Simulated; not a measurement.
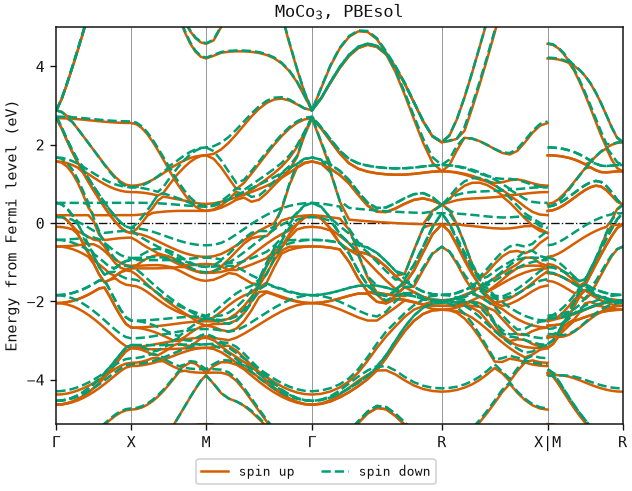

Describe the figure.

Band structure of MoCo$_{3}$, space group Pm-3m (No. 221), 4 atoms in the cell (cubic a = 3.563 Å). Method: PBEsol, built-in PAW, collinear spin, ferromagnetic start, no spin-orbit coupling, 8×8×8 k mesh, 420 eV cutoff, Fermi-Dirac smearing of 0.05 eV. Energies are counted from the Fermi level.

A metal: bands cross the Fermi level along this path. At M the nearest levels lie 0.57 eV below and 0.31 eV above the Fermi level.

The magnetic state is the one that this start led to; another may lie lower. The PAW data sets were made with another functional. The cell is at −5 GPa in this functional. The cell comes from a database of computed structures, and whether it is the stable form of this composition wasn't checked. Bands are joined in order of energy, so crossings between the computed points show as kinks or gaps.

Timing: the PBEsol band structure behind this (4 atoms in its input) took 25 s on 2 threads of Arm Neoverse V1, with a peak memory of 0.46 GiB. The host was shared with other jobs. The program was a development build.
